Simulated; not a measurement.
**LiVS2: which order of the moments lies lowest**

Which pattern of moments lies lowest in LiVS2 with PBE+U? It is held at the cell as deposited in COD.

Computed with an electronic-structure code (DFT, PBE+U, plane waves, PAW, unless a step's input says otherwise).

## 1. The starting structure

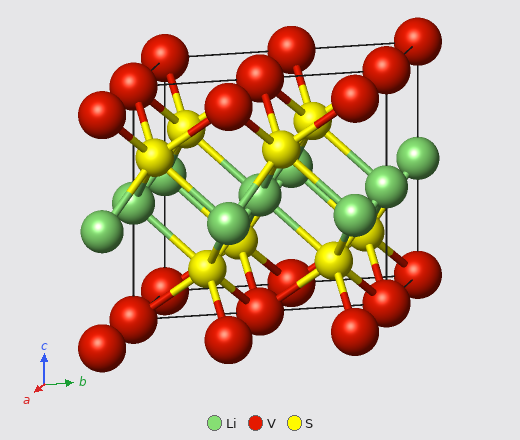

The starting structure, seen slightly off an axis (lithium green, vanadium red, sulfur yellow). 2×1×1 cells are drawn. Atoms on the faces are drawn again on the opposite ones.

As a file:

```xyz
8
Lattice="3.3803 0.0000 0.0000 -3.3803 5.8549 0.0000 0.0000 0.0000 6.1381" Properties=species:S:1:pos:R:3 pbc="T T T"
Li    0.0000    0.0000    3.0690
V     0.0000    0.0000    0.0000
S     0.0000    1.9516    1.4425
S     1.6902    0.9758    4.6956
Li   -1.6902    2.9274    3.0690
V    -1.6902    2.9274    0.0000
S    -1.6902    4.8790    1.4425
S     0.0000    3.9032    4.6956
```

## 2. Start: parallel

Contents of input.yaml:

```yaml
crystal:
  lattice:
    - [3.3803, 0.0, 0.0]
    - [-3.3803, 5.85485134, 0.0]
    - [0.0, 0.0, 6.1381]
  atoms:
    - { symbol: Li, position: [0.0, 0.0, 0.5] }
    - { symbol: V, position: [0.0, 0.0, 0.0], spin: 2.0 }
    - { symbol: S, position: [0.33333333, 0.33333333, 0.235] }
    - { symbol: S, position: [0.66666667, 0.16666667, 0.765] }
    - { symbol: Li, position: [0.0, 0.5, 0.5] }
    - { symbol: V, position: [0.0, 0.5, 0.0], spin: 2.0 }
    - { symbol: S, position: [0.33333333, 0.83333333, 0.235] }
    - { symbol: S, position: [0.66666667, 0.66666667, 0.765] }
  symmetry: { tolerance: 0.0003 }
hamiltonian:
  xc: pbe
  pseudopotentials: { kind: paw }
  hubbard: { sites: [{ species: V, l: d, u_eff: 3.1 }] }
basis:
  ecutwfc: 420
magnetization:
  spin_polarized: true
scf:
  occupations: { method: fermi_dirac, width: 0.05 }
kpoints:
  mp_grid: { grid: [8, 4, 4], shift: [0, 0, 0] }
output:
  forces: true
  stress: true
  eigenvalues: true
  write_density: true
  write_potential: true
  elf: true
  volumetric_format: npy
```

Started as:

```console
$ dft run input.yaml --threads 2 --pin off --max-ram 5120MiB --backend cpu --events-out ev --progress --plain --runs-dir out
```

What it wrote, cut to the lines that bear on the results:

```text
Li: projections on atomic orbitals take those of the free atom 1s2 2s1, of charge +0.00 (hamiltonian.pseudopotentials.projection_atoms); the dataset's partial waves leave at most 8.9e-11 of an orbital's norm unspanned inside its sphere
V: projections on atomic orbitals take those of the free atom [Ne] 3s2 3p6 3d3 4s2, of charge +0.00 (hamiltonian.pseudopotentials.projection_atoms); the dataset's partial waves leave at most 5.8e-7 of an orbital's norm unspanned inside its sphere
S: projections on atomic orbitals take those of the free atom [Ne] 3s2 3p4, of charge +0.00 (hamiltonian.pseudopotentials.projection_atoms); the dataset's partial waves leave at most 1.6e-7 of an orbital's norm unspanned inside its sphere
[...]
Pseudopotentials: kind: paw
Pseudopotential: Li, paw, valence charge 3, recommended cutoff 420 eV (normal), Li.paw
Pseudopotential: V, paw, valence charge 13, recommended cutoff 420 eV (normal), V.paw
Pseudopotential: S, paw, valence charge 6, recommended cutoff 420 eV (normal), S.paw
Functional definition: PBE
[...]
Crystal: 8 atoms, lattice volume = 121.480 Å³
Basis set: ecut = 420 eV, 2377 PW (Γ), exchange–correlation on 48×96×90 points (8 copies of the dense FFT grid, shifted against one another)
Bands: 38, of which v1, the nominal top of the filled ones, is band 28 counted from 1 (27 counted from 0)
Symmetry: 8 space group operations
Space group: P-3m1 (ITA 164), of the structure as read, at distance tolerance 1.5e-3 Å
[...]
WARN: an SCF from antiferromagnetic starting moments (0.00, -2.00, 0.00, 0.00, 0.00, 2.00, 0.00, 0.00 Bohr magnetons, atom by atom) was not made, by what the run has read of turns of its moments that order reads lower: the deck asks for what bars it, or types moments that do [...]
SCF converged after 25 iterations
an eigenvalue changed by more than its tolerance at an iteration that met the thresholds in force, so the SCF went on 2 times, its first undamped step at iteration 23: the last check found none over its tolerance
Magnetization: 4.0000 μB (30.0000 up, 26.0000 down)
Absolute magnetization: 4.4178 μB (∫|ρ↑−ρ↓|, with the PAW one-centre terms)
Spin contamination: 0.0662 ħ² per cell (⟨S²⟩ above its minimum at these occupations)
[...]
Free energy (F): -9846.620102 eV
[...]
E sigma→0 (E₀):  -9846.620052 eV
Entropy (-TS):   -0.000100 eV (-0.012 meV/atom)
Fermi energy:    8.820381 eV
[...]
--- Forces (eV/Å), atoms counted from 1 ---
  atom   1  Li    -0.00000000     0.00000000     0.00000000
  atom   2  V      0.00000000     0.00000000     0.00000000
  atom   3  S     -0.00000000     0.00000059     0.14938955
  atom   4  S      0.00000000    -0.00000059    -0.14938955
  atom   5  Li    -0.00000000     0.00000000     0.00000000
  atom   6  V      0.00000000    -0.00000000     0.00000000
  atom   7  S     -0.00000000     0.00000059     0.14938955
  atom   8  S      0.00000000    -0.00000059    -0.14938955
[...]
--- Stress (GPa, compression-positive) ---
        9.717948       0.000000       0.000000
        0.000000       9.717986       0.000009
        0.000000       0.000010       2.611664
  P = ⅓ Tr σ = 7.3492 GPa (73.492 kbar)
--- Band table (eV; the first three rows and the last of 92) ---
[...]
Occupation matrices written to <dir>
```

It took 81 s on 2 threads of Intel Xeon 6975P-C (Granite Rapids), shared host; peak memory 1.4 GiB.

## 3. Start: signs +−

input.yaml: that of step 2 with these lines changed.

```diff
@@ -11,3 +11,3 @@
     - { symbol: Li, position: [0.0, 0.5, 0.5] }
-    - { symbol: V, position: [0.0, 0.5, 0.0], spin: 2.0 }
+    - { symbol: V, position: [0.0, 0.5, 0.0], spin: -2.0 }
     - { symbol: S, position: [0.33333333, 0.83333333, 0.235] }
@@ -31,5 +31 @@
   eigenvalues: true
-  write_density: true
-  write_potential: true
-  elf: true
-  volumetric_format: npy
```

Started as:

```console
$ dft run input.yaml --threads 2 --pin off --max-ram 5120MiB --backend cpu --events-out ev --progress --plain --runs-dir out
```

What it wrote, cut to the lines that bear on the results:

```text
Li: projections on atomic orbitals take those of the free atom 1s2 2s1, of charge +0.00 (hamiltonian.pseudopotentials.projection_atoms); the dataset's partial waves leave at most 8.9e-11 of an orbital's norm unspanned inside its sphere
V: projections on atomic orbitals take those of the free atom [Ne] 3s2 3p6 3d3 4s2, of charge +0.00 (hamiltonian.pseudopotentials.projection_atoms); the dataset's partial waves leave at most 5.8e-7 of an orbital's norm unspanned inside its sphere
S: projections on atomic orbitals take those of the free atom [Ne] 3s2 3p4, of charge +0.00 (hamiltonian.pseudopotentials.projection_atoms); the dataset's partial waves leave at most 1.6e-7 of an orbital's norm unspanned inside its sphere
[...]
[... 2 set-up lines as earlier in the session ...]
[...]
Free energy (F): -9846.710209 eV
[...]
E sigma→0 (E₀):  -9846.710185 eV
Entropy (-TS):   -0.000047 eV (-0.006 meV/atom)
Fermi energy:    8.779412 eV
[...]
--- Forces (eV/Å), atoms counted from 1 ---
  atom   1  Li    -0.00000000     0.00000000     0.00000000
  atom   2  V      0.00000000     0.00000000     0.00000000
  atom   3  S     -0.00000000     0.12285766     0.13175399
  atom   4  S      0.00000000    -0.12285766    -0.13175399
  atom   5  Li    -0.00000000     0.00000000     0.00000000
  atom   6  V      0.00000000     0.00000000     0.00000000
  atom   7  S     -0.00000000     0.12285766     0.13175399
  atom   8  S      0.00000000    -0.12285766    -0.13175399
[...]
--- Stress (GPa, compression-positive) ---
        7.937381       0.000000      -0.000000
        0.000000       9.333743       0.919986
       -0.000000       0.919928       3.123242
  P = ⅓ Tr σ = 6.7981 GPa (67.981 kbar)
--- Band table (eV; the first three rows and the last of 92) ---
[...]
Occupation matrices written to <dir>
```

Wall time 54 s (2 threads of Intel Xeon 6975P-C (Granite Rapids), shared host); peak memory 1.7 GiB.

## 4. Start: no spin

input.yaml: that of step 3 with these lines changed.

```diff
@@ -7,3 +7,3 @@
     - { symbol: Li, position: [0.0, 0.0, 0.5] }
-    - { symbol: V, position: [0.0, 0.0, 0.0], spin: 2.0 }
+    - { symbol: V, position: [0.0, 0.0, 0.0] }
     - { symbol: S, position: [0.33333333, 0.33333333, 0.235] }
@@ -11,3 +11,3 @@
     - { symbol: Li, position: [0.0, 0.5, 0.5] }
-    - { symbol: V, position: [0.0, 0.5, 0.0], spin: -2.0 }
+    - { symbol: V, position: [0.0, 0.5, 0.0] }
     - { symbol: S, position: [0.33333333, 0.83333333, 0.235] }
@@ -22,3 +22,3 @@
 magnetization:
-  spin_polarized: true
+  spin_polarized: false
 scf:
@@ -31 +31,5 @@
   eigenvalues: true
+  write_density: true
+  write_potential: true
+  elf: true
+  volumetric_format: npy
```

Started as:

```console
$ dft run input.yaml --threads 2 --pin off --max-ram 5120MiB --backend cpu --events-out ev --progress --plain --runs-dir out
```

What it wrote, cut to the lines that bear on the results:

```text
Li: projections on atomic orbitals take those of the free atom 1s2 2s1, of charge +0.00 (hamiltonian.pseudopotentials.projection_atoms); the dataset's partial waves leave at most 8.9e-11 of an orbital's norm unspanned inside its sphere
V: projections on atomic orbitals take those of the free atom [Ne] 3s2 3p6 3d3 4s2, of charge +0.00 (hamiltonian.pseudopotentials.projection_atoms); the dataset's partial waves leave at most 5.8e-7 of an orbital's norm unspanned inside its sphere
S: projections on atomic orbitals take those of the free atom [Ne] 3s2 3p4, of charge +0.00 (hamiltonian.pseudopotentials.projection_atoms); the dataset's partial waves leave at most 1.6e-7 of an orbital's norm unspanned inside its sphere
[...]
[... 2 set-up lines as earlier in the session ...]
[...]
SCF converged after 10 iterations
Free energy (F): -9844.047724 eV
[...]
E sigma→0 (E₀):  -9844.047262 eV
Entropy (-TS):   -0.000924 eV (-0.116 meV/atom)
Fermi energy:    9.172521 eV
[...]
--- Forces (eV/Å), atoms counted from 1 ---
  atom   1  Li    -0.00000000     0.00000000     0.00000000
  atom   2  V      0.00000000    -0.00000000     0.00000000
  atom   3  S     -0.00000000     0.00003823    -0.27054202
  atom   4  S      0.00000000    -0.00003823     0.27054202
  atom   5  Li    -0.00000000     0.00000000     0.00000000
  atom   6  V      0.00000000    -0.00000000     0.00000000
  atom   7  S     -0.00000000     0.00003823    -0.27054202
  atom   8  S      0.00000000    -0.00003823     0.27054202
[...]
--- Stress (GPa, compression-positive) ---
        2.027157       0.000000      -0.000000
        0.000000       2.027551       0.000211
       -0.000000       0.000214      -1.134017
  P = ⅓ Tr σ = 0.9736 GPa (9.736 kbar)
--- Band table (eV; the first three rows and the last of 46) ---
[...]
Occupation matrices written to <dir>
```

Wall time 21 s (2 threads of Intel Xeon 6975P-C (Granite Rapids), shared host); peak memory 0.71 GiB.

## 5. The orders side by side

Signs and moments follow the atoms V2, V6; moments are those inside the atoms' spheres.

| start | moments at the end (μB) | net moment (μB/cell) | above the lowest (meV/atom) | gap on the mesh (eV) | pressure (GPa) |
| --- | --- | --- | --- | --- | --- |
| parallel | +1.76, +1.76 | 4.00 | 11.3 | 0.53 | 7.3 |
| signs +− | +1.71, -1.71 | 0.00 | 0.0 | 0.69 | 6.8 |
| no spin | none | 0.00 | 332.9 | 0.48 | 1.0 |

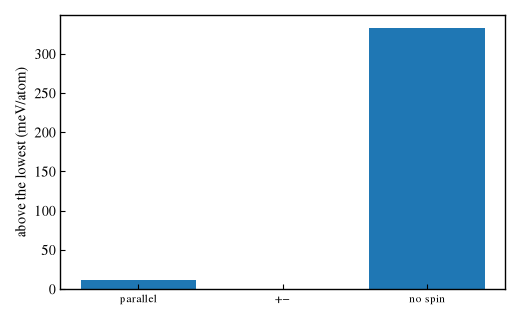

Energy of each end state above the lowest.

What this shows: The lowest end, reached from «signs +−», has moments +1.71, -1.71 μB; the next state with moments, from «parallel», lies 11.3 meV/atom higher. Letting moments form gains 333 meV/atom against the run without spin. The lowest state stands under 6.8 GPa at this fixed cell, so relaxing could change the energy differences. Only collinear patterns that fit this cell were tried.
